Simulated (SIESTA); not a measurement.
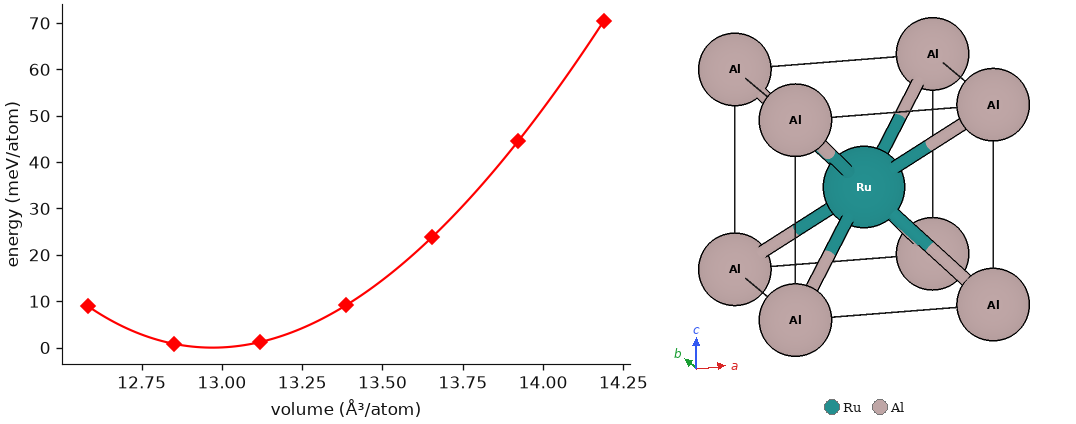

The picture above shows the energy against volume for AlRu, space group Pm-3m (No. 221). The conventional cell is drawn beside the plot.

Structure:
```yaml
crystal:
  lattice:
    - [2.99160, 0.00000, 0.00000]
    - [0.00000, 2.99160, 0.00000]
    - [0.00000, 0.00000, 2.99160]
  atoms:
    - { symbol: Ru, position: [0.50000, 0.50000, 0.50000] }
    - { symbol: Al, position: [0.00000, 0.00000, 0.00000] }
```

Calculation (SIESTA 5.4.2): DFT in numerical atomic orbitals with pseudopotentials, no spin polarisation; energies at scaled volumes of the given cell, shape and fractions fixed, counted from the fit's minimum, third-order Birch-Murnaghan fit. Level: LDA.

```json
{"setting": "k mesh", "value": "9×9×9"}
{"setting": "occupations", "value": "Fermi–Dirac"}
{"setting": "smearing width", "value": "0.05 eV"}
{"setting": "potentials", "value": "PseudoDojo 0.4 standard, converted to PSML, two zetas on semicore shells"}
{"setting": "program settings", "value": "basis DZP, mesh cutoff 800 Ry"}
```

This calculation gives: equilibrium volume 12.97 Å³/atom and bulk modulus 233 GPa.

Now Ru is replaced by Pt on all its sites, which gives AlPt in the same structure. How do these quantities change?

The equilibrium volume rises from 12.97 to 14.04 Å³/atom (+8.2 %) and the bulk modulus falls from 233 to 217 GPa (−6.9 %).

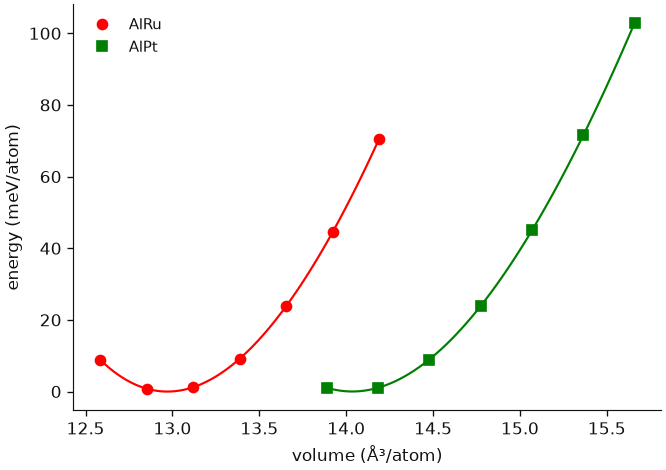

The two results together.

For AlRu, limits of the calculation: mulliken charges mean little with such far-reaching orbitals.

For AlPt, limits of the calculation: mulliken charges mean little with such far-reaching orbitals; short basis over semicore shells; spin-orbit coupling left out, heavy elements.

V0 and the bulk modulus come from third-order Birch–Murnaghan fits.

Run times: of two timed runs behind this (LDA equation of state; inputs of 2 atoms), the shorter needed 9.4 min of wall time and the longer 15 min, on one thread of Arm Neoverse V2 or Intel Xeon 6975P-C (Granite Rapids). The hosts were shared with other jobs.
